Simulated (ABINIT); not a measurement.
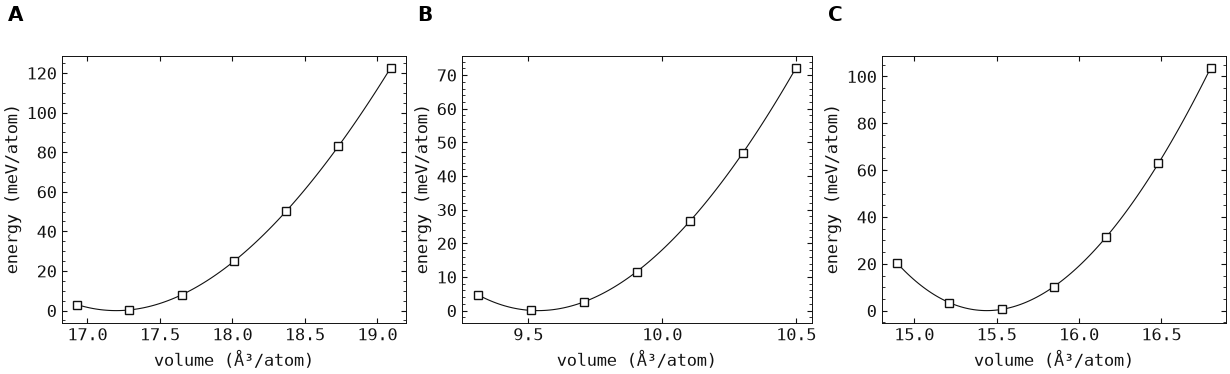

Each panel shows the energy against volume for one of these solids: HfB₂, P6/mmm (No. 191); Ta, Im-3m (No. 229); W, Im-3m (No. 229).

Computed with ABINIT 10.8.3: plane-wave DFT, no spin polarisation; energies at scaled volumes of the given cell, shape and fractions fixed, counted from the fit's minimum, third-order Birch-Murnaghan fit. Level: LDA.

Which panel belongs to which solid?

Answer. A is Ta (energy from 0 meV/atom to 123 meV/atom, V0 17.2 Å³/atom, B0 225 GPa); B is HfB₂ (energy from 0.05 meV/atom to 72.15 meV/atom, V0 9.536 Å³/atom, B0 276 GPa); C is W (energy from 1 meV/atom to 104 meV/atom, V0 15.44 Å³/atom, B0 319 GPa).

For HfB₂, limits of the calculation: pressures at fixed basis lie under the slope of the energies; the cutoff is too low for a sound stress, which is left out; shape and atomic fractions are frozen while scaling, which makes layered, chain and framework solids too stiff.

For Ta, limits of the calculation: pressures at fixed basis lie under the slope of the energies.

For W, limits of the calculation: pressures at fixed basis lie under the slope of the energies; the cutoff is too low for a sound stress, which is left out.

Time and hardware: 3 timed runs behind this (LDA equation of state) took 18 to 56 s of wall time each, on one thread of Arm Neoverse V1. Launch command: `abinit run.abi > log 2>&1`. The hosts were shared with other jobs.
